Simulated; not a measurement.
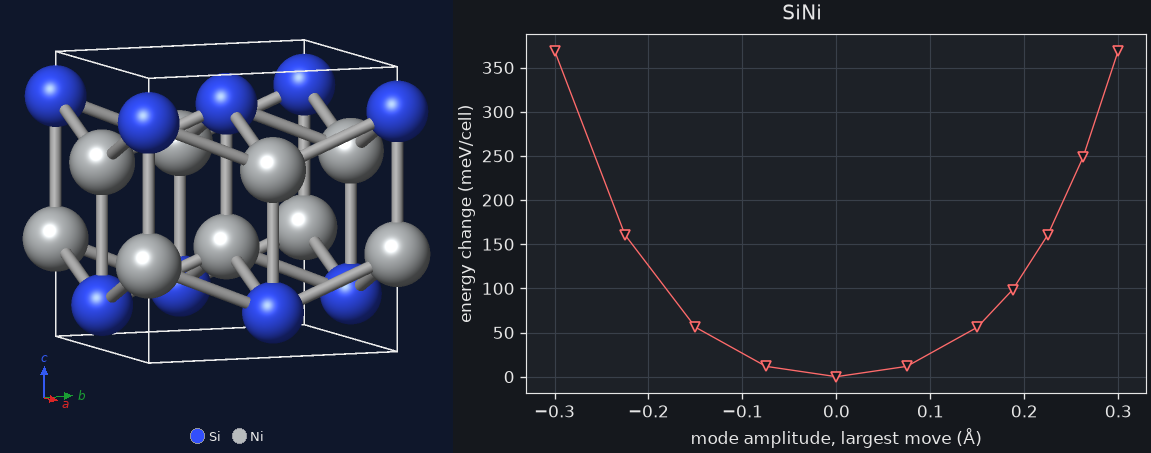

The figure shows the energy change against mode amplitude for SiNi, space group Pmmn (No. 59). The cell is drawn beside the plot.

Structure:
```xyz
8
Lattice="3.0553 3.2583 0.0000 3.0553 -3.2583 0.0000 0.0000 0.0000 -4.7094" Properties=species:S:1:pos:R:3 pbc="T T T"
Si    1.5276    1.6292   -0.7385
Si    1.5276   -1.6292   -0.7385
Si    3.0553   -3.2583   -3.9709
Si    3.0553    0.0000   -3.9709
Ni    1.5276    1.6292   -3.0973
Ni    1.5276   -1.6292   -3.0973
Ni    0.0000    0.0000   -1.6121
Ni    3.0553    0.0000   -1.6121
```

Displacement pattern for amplitude 1 (x, y, z for each atom, in the order of the cell):
```json
{"atom": "Si1", "x": "0.00", "y": "0.73", "z": "0.00"}
{"atom": "Si2", "x": "0.00", "y": "-0.73", "z": "0.00"}
{"atom": "Si3", "x": "0.62", "y": "0.00", "z": "0.00"}
{"atom": "Si4", "x": "-0.62", "y": "0.00", "z": "0.00"}
{"atom": "Ni5", "x": "0.00", "y": "0.82", "z": "0.00"}
{"atom": "Ni6", "x": "0.00", "y": "-0.82", "z": "0.00"}
{"atom": "Ni7", "x": "1.00", "y": "0.00", "z": "0.00"}
{"atom": "Ni8", "x": "-1.00", "y": "0.00", "z": "0.00"}
```

Computed with an electronic-structure code: a normal mode of the cell frozen into a crystal at growing amplitude, by plane-wave density functional theory with PAW datasets, free energies less that of the undisturbed cell, pressure positive in compression; scalar-relativistic. Level: PBE, no spin polarisation.

```tsv
setting	value
wave cutoff	420 eV
k mesh	12×12×10
occupations	Gaussian
smearing width	0.15 eV
k shift	(0, 0, 0) (mesh steps)
start	relaxed
```

The points at mode amplitude −0.225, −0.075, 0.15 and 0.3 follow from computed ones by symmetry.

From this curve and the settings, what does the calculation give for the force along the mode and pressure at the same points?

The force along the mode falls from 3.75 eV/Å at mode amplitude −0.3000 Å to −3.75 eV/Å at 0.3000 Å, and changes sign near 0.000 Å. The pressure goes from −0.184 GPa at mode amplitude −0.3000 Å to −0.184 GPa at 0.3000 Å, not monotonically, with a low of −0.410 GPa at −0.2250 Å and a high of −0.037 GPa at 0.0000 Å.

| mode amplitude, largest move (Å) | force along the mode (eV/Å) | pressure (GPa) |
| --- | --- | --- |
| −0.3000 | 3.75 | −0.184 |
| −0.2250 | 1.97 | −0.410 |
| −0.1500 | 0.91 | −0.295 |
| −0.0750 | 0.33 | −0.115 |
| 0.0000 | 0.00 | −0.037 |
| 0.0750 | −0.33 | −0.115 |
| 0.1500 | −0.91 | −0.295 |
| 0.1875 | −1.37 | −0.375 |
| 0.2250 | −1.97 | −0.410 |
| 0.2625 | −2.74 | −0.361 |
| 0.3000 | −3.75 | −0.184 |

Note: no spin polarisation, a magnetic state may lie lower.

Timing: 7 of the runs behind this (PBE single point; inputs of 8 atoms) took 28 to 71 s of wall time each (median 47 s), on 2 threads of Arm Neoverse V2. Launch command: `dft run input.yaml --threads 2 --pin off --max-ram 5120MiB --backend cpu --events-out ev --progress --plain --runs-dir out`. The hosts were shared, so the times are rough. The program was a development build.
